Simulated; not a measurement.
A series of calculations on AlSi15

**1. Relaxation**

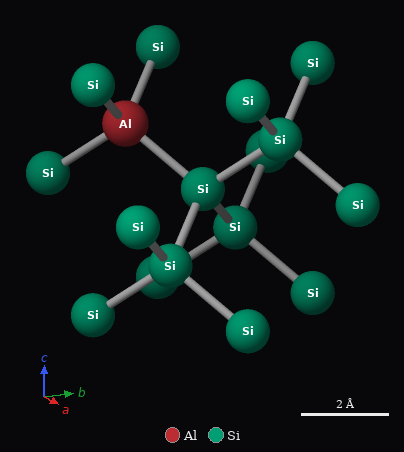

Starting structure of a defect cell of composition AlSi$_{15}$ (coarse preliminary run). The picture is a ball-and-stick view of the atoms within 4.2 Å of the atom that moves most (axes of the conventional cell (4 times the calculation's cell)), seen slightly off an axis. Lengths and directions refer to the drawn axes.

Case: Al on a Si site (b), charge +0, atoms relaxed at the host's cell.

Level of theory: DFT PBE, scalar-relativistic, plane waves, PAW.

Input
```yaml
crystal:
  lattice:
    - [0.0, 5.470093659, -5.470093659]
    - [5.470093659, 5.470093659, 0.0]
    - [5.470093659, 0.0, -5.470093659]
  atoms:
    - { symbol: Al, position: [0.375, 0.375, 0.375], spin: 0.2 }
    - { symbol: Si, position: [0.375, 0.875, 0.375] }
    - { symbol: Si, position: [0.875, 0.375, 0.375] }
    - { symbol: Si, position: [0.875, 0.875, 0.375] }
    - { symbol: Si, position: [0.375, 0.375, 0.875] }
    - { symbol: Si, position: [0.375, 0.875, 0.875] }
    - { symbol: Si, position: [0.875, 0.375, 0.875] }
    - { symbol: Si, position: [0.875, 0.875, 0.875] }
    - { symbol: Si, position: [0.5, 0.5, 0.0], spin: 0.2 }
    - { symbol: Si, position: [0.5, 0.0, 0.0] }
    - { symbol: Si, position: [1.0, 0.5, 0.0] }
    - { symbol: Si, position: [1.0, 0.0, 0.0] }
    - { symbol: Si, position: [0.5, 0.5, 0.5], spin: 0.2 }
    - { symbol: Si, position: [0.5, 0.0, 0.5], spin: 0.2 }
    - { symbol: Si, position: [1.0, 0.5, 0.5], spin: 0.2 }
    - { symbol: Si, position: [1.0, 0.0, 0.5] }
  host:
    lattice:
      - [0.0, 2.7350468295, 2.7350468295]
      - [2.7350468295, 0.0, 2.7350468295]
      - [2.7350468295, 2.7350468295, 0.0]
    atoms:
      - { symbol: Si, position: [0.25, 0.25, 0.25] }
      - { symbol: Si, position: [0.0, 0.0, 0.0] }
basis:
  ecutwfc: 420
  xc_grid: 2
kpoints:
  mp_grid: { grid: [1, 1, 1], shift: [0.0, 0.0, 0.0] }
hamiltonian:
  xc: pbe
scf:
  occupations: { method: gaussian, width: 0.01 }
output:
  forces: true
  stress: false
  eigenvalues: true
  populations: true
  charged_corrections:
    defect_position: [0.375, 0.375, 0.375]
    epsilon: [[12.9823, 0.0, 0.0], [0.0, 12.9823, 0.0], [0.0, 0.0, 12.9823]]
magnetization:
  spin_polarized: true
relax:
  adjacent_minimum: "off"
  f_tol: 0.025
  max_steps: 45
```

Launched with:
```bash
dft run input.yaml --threads 4 --pin off --max-ram 8192MiB --backend cpu --events-out ev --progress --plain --runs-dir out
```

### Where does the relaxation end?

Over 2 accepted moves (3 points after the start) the energy falls by 80.5 meV per cell of the calculation. Largest force component: 0.43 eV/Å at the start, 0.0098 eV/Å at the end. 1 step only repeated the SCF at the same geometry. The largest moves, 0.051 Å, are those of Si9, Si13, Si14 and Si15. Si13 goes along [1 1 −1]. Al stays in place. The lattice vectors keep their values. Among the contacts that change: Al1–Si13 2.369 → 2.420 Å, Si2–Si13 2.369 → 2.350 Å, Si2–Si10 2.369 → 2.376 Å. Bond angles that change, for instance: Si9–Si5–Si13 109.5° → 107.3°. Cost: 2.2 s on 4 threads of Intel(R) Xeon(R) Platinum 8559C (Emerald Rapids), with other jobs on the host, peak memory 0.53 GiB.

Step by step:

```csv
step,"E − E(0), meV/atom","largest force component, eV/Å",note
0,0.00,0.4267,
1,-4.69,0.1395,
2,-5.03,0.0098,
3,-5.03,0.0098,"same geometry, SCF repeated"
```

After the run, drawn alike:

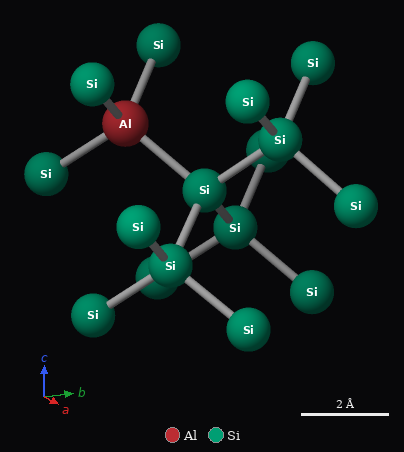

Limits of the set-up: the k-point mesh may be coarse for a cell with partly filled bands; the periodic images lie only 7.7 Å apart, so the values are limited by the cell's size.

**2. Relaxation**

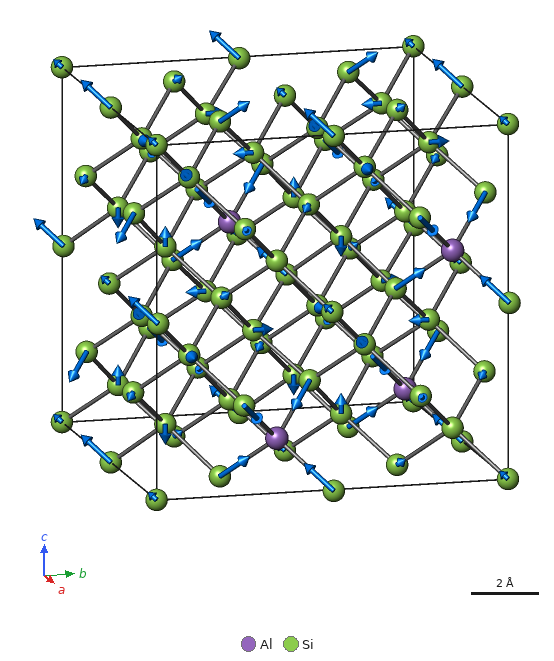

This is a relaxation of a defect cell of composition AlSi15 (cell charge −1) (coarse preliminary run). The starting structure is drawn; blue arrows show the displacements, magnified 50 times.

A ball-and-stick model of the conventional cell (4 times the calculation's cell), seen slightly off an axis. Lengths and directions refer to the drawn axes.

Case: Al on a Si site (b), charge -1, atoms relaxed at the host's cell.

Theory: DFT PBE, scalar-relativistic, plane waves, PAW. Settings: plane-wave cutoff 420 eV; k-point mesh 1 × 1 × 1; occupations gaussian; smearing width 0.01 eV; no spin polarisation; atoms relaxed in a fixed cell; force threshold 0.025 eV/Å; at most 45 steps.

Q: Describe the change and its energy.

A: After 2 geometry steps the energy has fallen by 29.9 meV per cell of the calculation. Largest force component: 0.23 eV/Å at the start, 0.013 eV/Å at the end. The largest moves, 0.026 Å, are those of Si atoms. Al stays in place. The cell doesn't change. Near-neighbour distances that change, for instance: Al–Si 2.420 → 2.394 Å, Si–Si 2.376 → 2.386 Å.

Limits of the set-up: the periodic images lie only 7.7 Å apart, so the values are limited by the cell's size; the cell is charged, on a uniform background, and energies carry no finite-size correction.

**3. Defect**

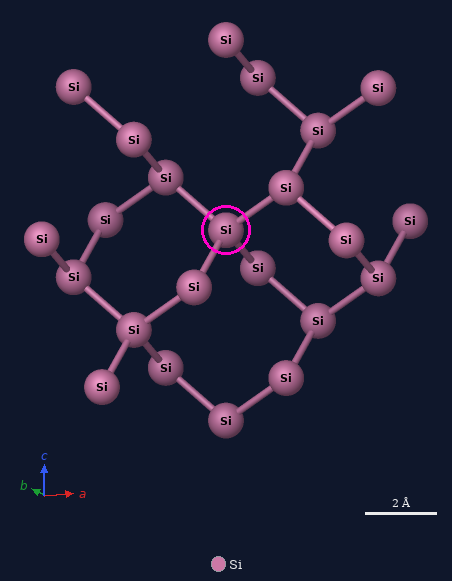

Perfect Si. A ball-and-stick model of the atoms within 6.0 Å of one point, in a slice 4.2 Å thick across the line of sight, seen slightly off an axis.

These are results of DFT PBE, scalar-relativistic, plane waves, PAW, not measurements. Set-up: plane-wave cutoff 420 eV; k-point mesh 1 × 1 × 1; occupations gaussian; smearing width 0.01 eV; no spin polarisation. The cell is small and the k-mesh coarse, so the numbers are rough. A uniform background neutralises the charged cell. The axes drawn are those of the host's conventional cell.

A silicon atom is replaced by aluminium at the ringed place, in charge state −1. The supercell has 16 sites, and the atoms are relaxed at the host's cell.

Question: How do the neighbours respond?

Answer: In the host the Si atom has 4 Si at 2.37 Å; the Al atom ends with 4 Si at 2.39 Å. Of the host's atoms, a silicon atom moves furthest from its site, by 0.03 Å.

The relaxed defect, seen from the same direction:

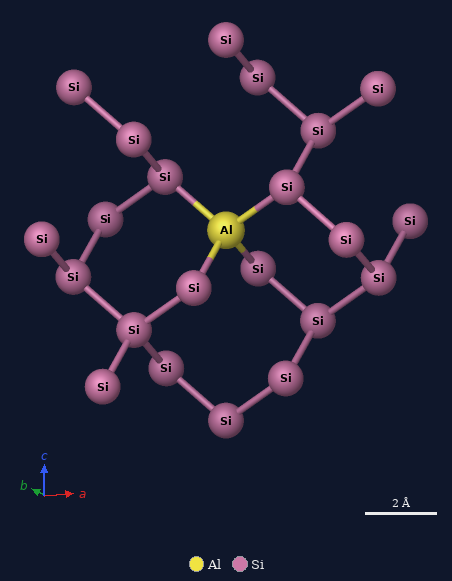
